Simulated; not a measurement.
Cell and atoms:

```cif
data_structure
_symmetry_space_group_name_H-M 'P 1'
_symmetry_Int_Tables_number 1
_cell_length_a 3.9054
_cell_length_b 3.9054
_cell_length_c 6.4506
_cell_angle_alpha 90.000
_cell_angle_beta 90.000
_cell_angle_gamma 120.000
_cell_volume 85.20
loop_
_atom_site_label
_atom_site_type_symbol
_atom_site_fract_x
_atom_site_fract_y
_atom_site_fract_z
_atom_site_occupancy
Si1 Si 0.66667 0.33333 0.87452 1
Si2 Si 0.33333 0.66667 0.37452 1
Ge1 Ge 0.66667 0.33333 0.50048 1
Ge2 Ge 0.33333 0.66667 0.00048 1
```

**Characterise the structure given above.**

The formula is SiGe. It belongs to space group P6_3mc (No. 186) and has a primitive hexagonal lattice. The prototype is wurtzite. Cell content 2 Si, 2 Ge; Z = 2. Each Si atom is coordinated by four Ge in a tetrahedral arrangement at 2.40 to 2.41 Å. Ge sits among four Si in a tetrahedral arrangement at 2.40 to 2.41 Å. The bonds build a three-dimensional framework.

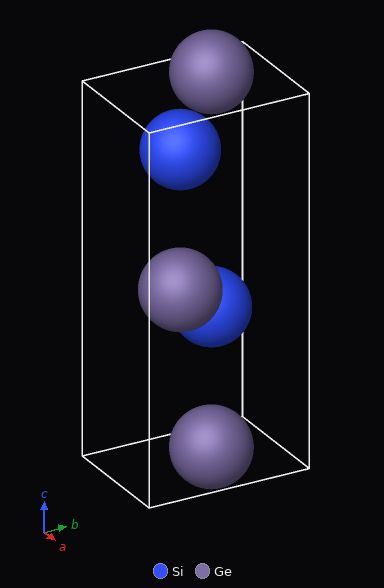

An orthographic spheres-only view of the structure, slightly off an axis. The lines enclose the conventional unit cell; boundary atoms appear with their images. Colours: silicon blue, germanium purple.

It goes back to a structure listed in the Materials Project. Earlier steps of the study may have refined or changed the cell and positions. The program was used for an electronic-structure calculation on it.

Timing: the r2SCAN single point behind this (4 atoms in its input) needed 18 s on 4 threads of Intel Xeon at 2.5 GHz (Skylake/Cascade Lake), with a peak memory of 0.58 GiB. Command: `dft run input.yaml --threads 4 --pin off --max-ram 4608MiB --backend cpu --events-out ev --progress --plain --runs-dir out`. The host was shared, and the program was a development build.
